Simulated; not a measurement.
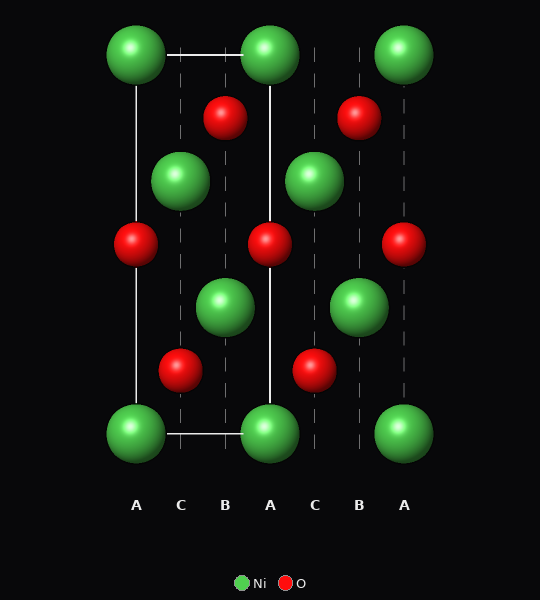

Projection along an edge of the hexagonal mesh, stacking direction [111] upwards. The dashed lines mark the three columns A (0, 0), B (1/3, 2/3) and C (2/3, 1/3). The box is the hexagonal cell of the face-centred cubic lattice. The sequence starts with the first layer at or above the cell's origin.

NiO. Coordinates: a calculation's input that goes back to an entry of the Crystallography Open Database (an earlier step may have relaxed or displaced it).

Give the sequence of layers in one repeat, with element and column.

Answer. Ni(A) – O(C) – Ni(B) – O(A) – Ni(C) – O(B) (six layers in 7.24 Å).

How are the O layers alone stacked?

Answer. O layers alone: CAB, the cubic close-packed type.

Which positions between or in the O layers do the other atoms fill?

Answer. Ni: three octahedral sites, counted in one hexagonal cell.

Time and hardware: the calculation behind this (2 atoms in its input) took 87 s on one thread (processor not recorded). The program was a development build.
